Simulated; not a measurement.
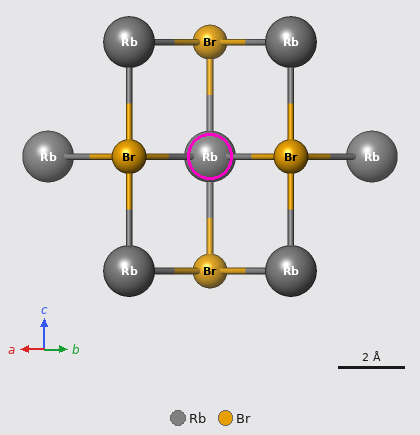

Perfect RbBr. Style: ball-and-stick. Shown: the atoms within 6.0 Å of one point, in a slice 5.0 Å thick across the line of sight, along [110].

Computed with DFT PBE, scalar-relativistic, plane waves, PAW. Settings: plane-wave cutoff 420 eV; k-point mesh 2 × 2 × 2; occupations gaussian; smearing width 0.01 eV; mesh shifted by (0.5, 0.5, 0.5); no spin polarisation. The cell is small and the k-mesh coarse, so the numbers are rough. The axes drawn are those of the host's conventional cell.

A rubidium atom is replaced by potassium at the ringed place, in charge state 0. The supercell has 32 sites, and the atoms are relaxed at the host's cell.

**How do the neighbours respond?**

In the host the Rb atom has 6 Br at 3.51 Å; the K atom ends with 6 Br at 3.44 Å. Of the host's atoms, a bromine atom moves furthest from its site, by 0.07 Å. Relaxing the atoms from the host's sites lowers the energy by 0.02 eV. At a tolerance of 0.02 Å the relaxed supercell has space group Im-3m.

The relaxed defect, seen from the same direction:

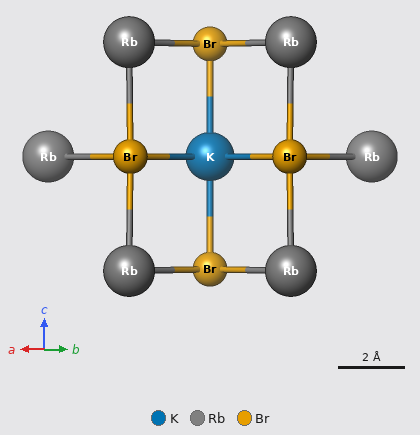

Wall-clock times with 32 atoms in the input, where recorded: PBE single point, 10 s on 4 threads of Arm Neoverse V2; PBE relaxation, 33 s on 4 threads of Arm Neoverse V1. This isn't a like-for-like benchmark. The machines were shared, so the times are rough. The program was a development build.
